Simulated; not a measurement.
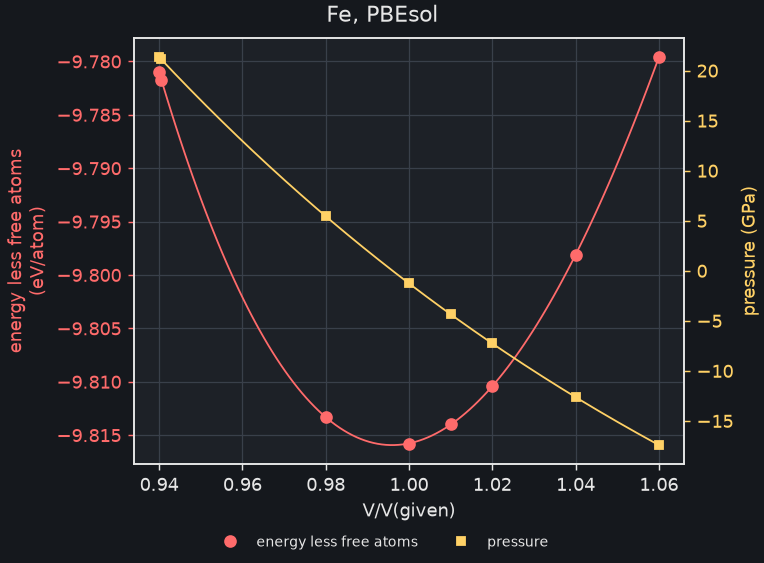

Caption: Energy less free atoms and pressure against V/V(given) for Fe, space group P6_3/mmc (No. 194).

V(given) is 9.86 Å³/atom.

A third-order Birch–Murnaghan fit gives V0 = 9.82 Å³/atom, B0 = 323 GPa and B′ = 4.8. The energy less free atoms is −9.7810 eV/atom at V/V(given) 0.9400 and −9.7796 eV/atom at 1.0600; the lowest computed point is at V/V(given) 1.0000 (−9.8158 eV/atom), and no other minimum shows. The pressure falls from 21.3 GPa at V/V(given) 0.9400 to −17.4 GPa at 1.0600, and changes sign near 0.996.

Calculation: periodic Kohn-Sham DFT of a crystal at fixed atoms, scaled to the stated factor times the given cell; pressure positive in compression, energy less spherical unpolarised free atoms. Level: PBEsol.

```tsv
setting	value
method	all-electron LAPW
relativity	scalar
k mesh	17×17×10
occupations	Fermi–Dirac
smearing width	0.08 eV
basis error target	0.25 (meV/atom)
nucleus	Gaussian
```

Starting cell:
```yaml
crystal:
  lattice:
    - [2.43416, 0.00000, 0.00000]
    - [-1.21708, 2.10804, 0.00000]
    - [0.00000, 0.00000, 3.84193]
  atoms:
    - { symbol: Fe, position: [0.33333, 0.66667, 0.25000] }
    - { symbol: Fe, position: [0.66667, 0.33333, 0.75000] }
```

Caveats: run without spin, though Fe often carries a moment; shape and atomic fractions are frozen while scaling, which makes layered, chain and framework solids too stiff.

Timing: 8 timed runs behind this (inputs of 2 atoms) needed 22 to 28 s of wall time each (median 25 s), on one thread of Intel Xeon 6975P-C (Granite Rapids). Launch command: `dft run input.yaml --threads 1 --pin off --max-ram 3072MiB --backend cpu --events-out ev --progress --plain --runs-dir out`. The hosts were shared, and the program was a development build.
